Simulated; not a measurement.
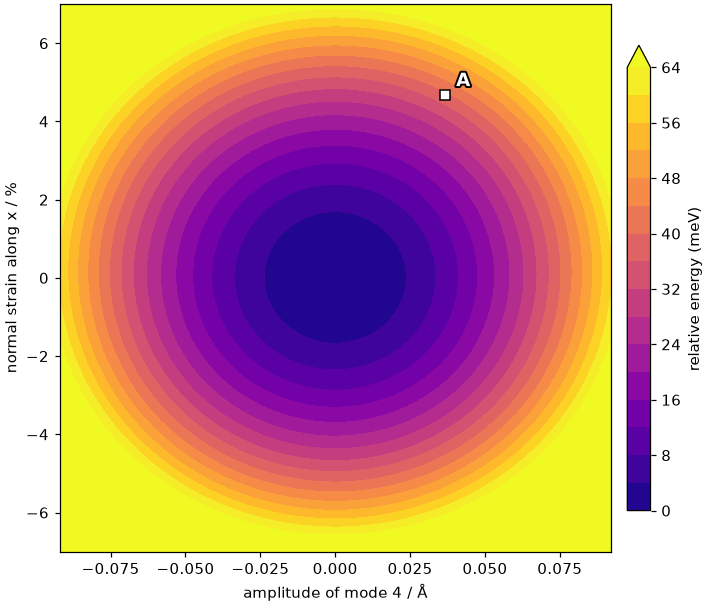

BeS (F-43m, No. 216; 2 atoms in the cell). 
- The energy is mapped over a normal mode and a strain (zone-centre modes of the 2-atom cell of this scan).
- First axis: amplitude of mode 4 (577 cm⁻¹), largest displacement in the unstrained cell. Second axis: normal strain along x.
- Nothing is relaxed (the pattern is fixed in fractional coordinates).
- The scan uses an 11 × 7 grid; 42 points were computed and 35 follow by symmetry.
- Points are written as (first, second).
- Energies are in meV per cell, from the lowest grid point.
- Computed with DFT PBEsol, scalar-relativistic, plane waves, PAW. Settings: cutoff 520 eV, k-mesh 8×8×8, gaussian smearing 0.05 eV, no spin polarisation.

The picture shows filled contours, one colour for all values above the top of the scale, the point A. Between grid points the surface is interpolated.

Q: Is A at rest? If not, where is it pushed?

A: A, at (0.037 Å, 4.67 %), is not a stationary point. The computed force is 490 meV for each Å towards smaller values of the first coordinate and 12 meV for each 1 % towards smaller values of normal strain along x.

Run time: the run behind this (2 atoms in its input) took 1.7 min of wall time on one thread of Arm Neoverse V2. Command: `dft run input.yaml --threads 1 --pin off --max-ram 2048MiB --backend cpu --events-out ev --progress --plain --runs-dir out`. The host was shared, so the time is rough. The program was a development build.
